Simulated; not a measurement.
Input structure:

```
CELL_PARAMETERS angstrom
3.38818 0.00000 0.00000
-1.69409 2.93425 0.00000
0.00000 0.00000 11.80504
ATOMIC_POSITIONS crystal
Hf 0.66667 0.33333 0.89940
Hf 0.33333 0.66667 0.39940
Hf 0.66667 0.33333 0.60060
Hf 0.33333 0.66667 0.10060
S 0.00000 0.00000 0.75000
S 0.00000 0.00000 0.25000
```

Q: Give a crystallographic description of this input.

A: Chemical formula Hf2S. The structure has P6_3/mmc (No. 194) symmetry and a primitive hexagonal lattice. In the cell are 4 Hf, 2 S, which makes 2 formula units. The neighbours of Hf are three Hf and three S (3.08 Å to Hf, 2.63 Å to S). Each S has six Hf in a trigonal prismatic arrangement at 2.63 Å. Some metal-metal contacts may not be counted. The bonds build a three-dimensional framework.

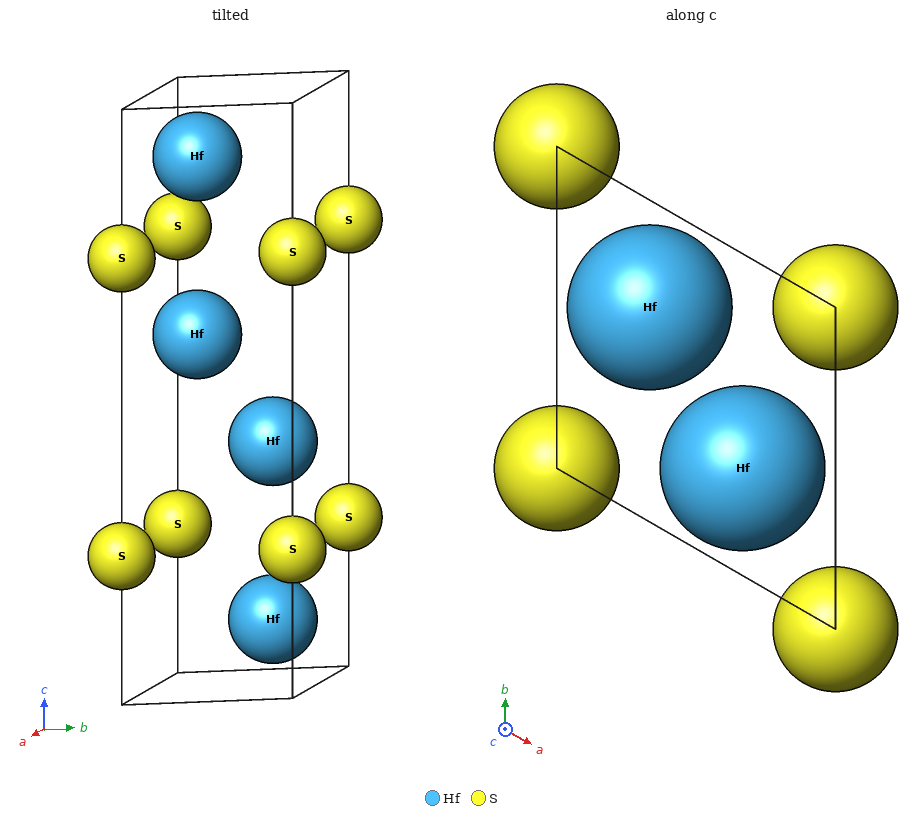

Spheres-only model, viewed slightly off an axis and along the c axis. The edges of the conventional unit cell are marked. Colours: hafnium blue, sulfur yellow.

Its origin is a structure listed in the Materials Project. Earlier steps of the study may have refined or changed the cell and positions. It went into a calculation with the program.

At this level of theory the cell isn't at rest (stretched, at -8 GPa), so its distances can differ from those at equilibrium, the more so the softer the solid.

Time and hardware: the LDA single point behind this (6 atoms in its input) needed 3 min (wall time) on one thread of Intel Xeon Platinum 8175M (Skylake/Cascade Lake). Command: `dft run input.yaml --threads 1 --pin off --max-ram 2560MiB --backend cpu --events-out ev --progress --plain --runs-dir out`. The host was shared with other jobs. The program was a development build.
